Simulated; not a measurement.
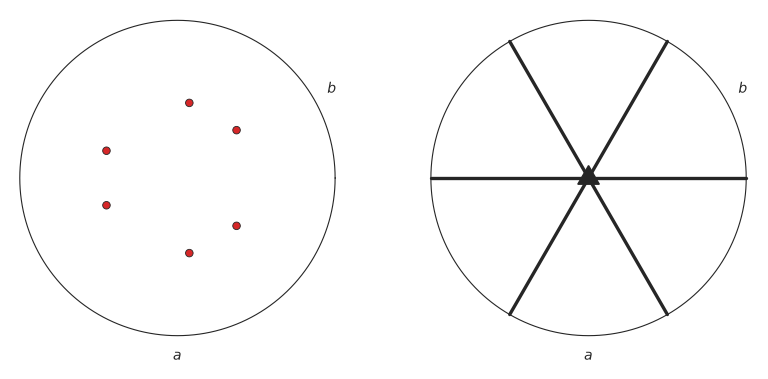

Stereographic projection: filled dots lie in the upper hemisphere, open rings in the lower; heavy lines are mirror planes (a heavy rim: a mirror in the plane of the page); lens, triangle, square and hexagon are 2-, 3-, 4- and 6-fold axes, a lens in an open square is −4, a triangle in an open hexagon −6; thin dashed diameters join the ends of axes that lie in the page; a small open circle marks inversion. The c axis points at the viewer. Left: one general form; right: the symmetry elements. Computed from the symmetry operations of a computed or model structure of composition AlGaAs2.

Which point group is this?

3m (C3v), order 6, trigonal system: one threefold axis, three mirror planes.

Which physical properties does it allow?

It is not centrosymmetric; polar, so pyroelectricity and piezoelectricity are allowed; it is not chiral.

A run of the PBE cell relaxation behind this (4 atoms in its input) took 58 s on 4 threads of Arm Neoverse V2, with a peak memory of 0.71 GiB. The host was shared, and the program was a development build.
